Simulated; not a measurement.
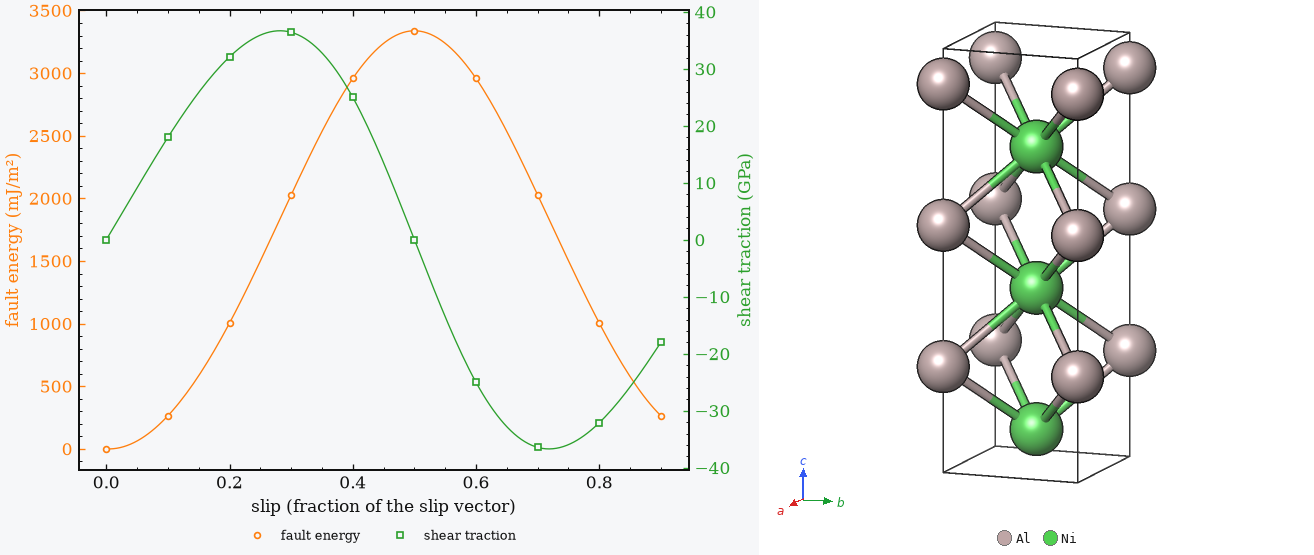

Fault energy and shear traction against slip for AlNi, space group Pm-3m (No. 221). The cell is drawn beside the plot.

The points at slip 0.6, 0.7, 0.8 and 0.9 follow from computed ones by symmetry.

The highest fault energy among the points, a lower bound to the barrier to rigid slip along this vector, is 3340 mJ/m² at slip 0.5; no local minimum, hence no metastable fault, shows among the points. The shear traction goes from 0.00 GPa at slip 0.0 to −17.98 GPa at 0.9, not monotonically, with a high of 36.43 GPa at 0.3 and a low of −36.43 GPa at 0.7. The spacing at cut is 1.45 Å.

Calculation: rigid slide of a crystal across a plane by tilting cell vector c, one fault a cell, unrelaxed, by plane-wave density functional theory with PAW datasets, free energies less that of the undisturbed cell; scalar-relativistic. Level: PBE, no spin polarisation.

wave cutoff 420 eV; k mesh 20×20×7; occupations Gaussian; smearing width 0.15 eV; k shift (0, 0, 0) (mesh steps); start relaxed; height of the cut 0 (fraction of cell vector c); slip vector (1, 0) (multiples of cell vectors a and b).

Structure:
```
CELL_PARAMETERS angstrom
0.00000 -2.89308 0.00000
0.00000 0.00000 -2.89308
8.67925 0.00000 0.00000
ATOMIC_POSITIONS crystal
Al 0.00000 0.00000 0.91665
Al 0.00000 0.00000 0.24998
Al 0.00000 0.00000 0.58332
Ni 0.50000 0.50000 0.08332
Ni 0.50000 0.50000 0.41665
Ni 0.50000 0.50000 0.74998
```

Keep in mind: no spin polarisation, a magnetic state may lie lower.

Run times: 6 of the runs behind this (PBE single point; inputs of 6 atoms) needed 14 to 86 s of wall time each (median 58 s), on 2 threads of Arm Neoverse V2 or Intel Xeon 6975P-C (Granite Rapids). Launch command: `dft run input.yaml --threads 2 --pin off --max-ram 5120MiB --backend cpu --events-out ev --progress --plain --runs-dir out`. The hosts were shared, so the times are rough. The program was a development build.
